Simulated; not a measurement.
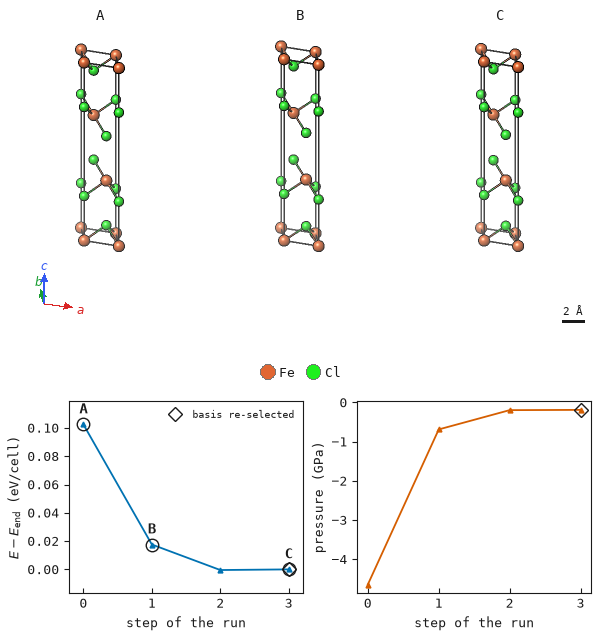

Frames of a relaxation of crystalline FeCl2 (set up in R-3m) (coarse preliminary run), marked on the history of the run. The picture is a ball-and-stick view of the conventional cell (3 times the calculation's cell), seen from a free direction. Lengths and directions refer to the drawn axes.

Level of theory: DFT PBE+D3(BJ), scalar-relativistic, plane waves, PAW.

The input:
```yaml
crystal:
  lattice:
    - [1.7895010998, 1.0331689417, 5.84533]
    - [-1.7895010998, 1.0331689417, 5.84533]
    - [0.0, -2.0663378834, 5.84533]
  atoms:
    - { symbol: Fe, position: [0.0, 0.0, 0.0], spin: 3.88 }
    - { symbol: Cl, position: [0.25, 0.25, 0.25], spin: 0.17 }
    - { symbol: Cl, position: [0.75, 0.75, 0.75], spin: 0.17 }
basis:
  ecutwfc: 420
kpoints:
  mp_grid: { grid: [6, 6, 6] }
hamiltonian:
  xc: pbe
  dispersion: d3bj
scf:
  occupations: { method: gaussian, width: 0.1 }
output:
  forces: true
  stress: true
  eigenvalues: true
  populations: true
magnetization:
  spin_polarized: true
relax:
  adjacent_minimum: "off"
  f_tol: 0.05
  max_steps: 80
  cell: { stress_tol: 0.5 }
```

Run as
```bash
dft run input.yaml --threads 1 --pin off --max-ram 3072MiB --backend cpu --events-out ev --progress --plain --runs-dir out
```

**What happens along the run?**

The largest moves relative to the cell, 0.075 Å, are those of Cl2 and Cl3. Cl2 goes along +c. Fe stays in place. The volume changes by −4.0 %, with a = b 3.579 → 3.498 Å (−2.3 %), c 17.536 → 17.621 Å (+0.5 %). Some distances before and after: Fe1–Cl2 2.531 → 2.453 Å. The space group stays R-3m (No. 166). Over 2 accepted moves (3 points after the start) the energy falls by 0.102 eV per cell of the calculation. Largest force component: 0.74 eV/Å at the start, 0.035 eV/Å at the end. The pressure goes from −4.65 to −0.19 GPa. At 1 point the geometry stayed and the basis and grid were re-selected for the new cell (energy shift of 0.5 meV per cell of the calculation at most each time). The run took roughly 21 core-seconds on a shared host. From step 0 to 1: Cl atoms move most (0.13 Å), energy −84.9 meV per cell of the calculation. From step 1 to 3: Cl atoms move most (0.05 Å), volume −4.0 %, energy −17.6 meV per cell of the calculation.

| step | E − E(0), meV/atom | largest force component, eV/Å | pressure, GPa | volume, Å³/atom | note |
| --- | --- | --- | --- | --- | --- |
| 0 | 0.00 | 0.7431 | -4.65 | 21.614 |  |
| 1 | -28.29 | 0.1512 | -0.69 | 21.620 |  |
| 2 | -34.30 | 0.0352 | -0.20 | 20.750 |  |
| 3 | -34.15 | 0.0353 | -0.19 | 20.750 | same geometry, new basis |
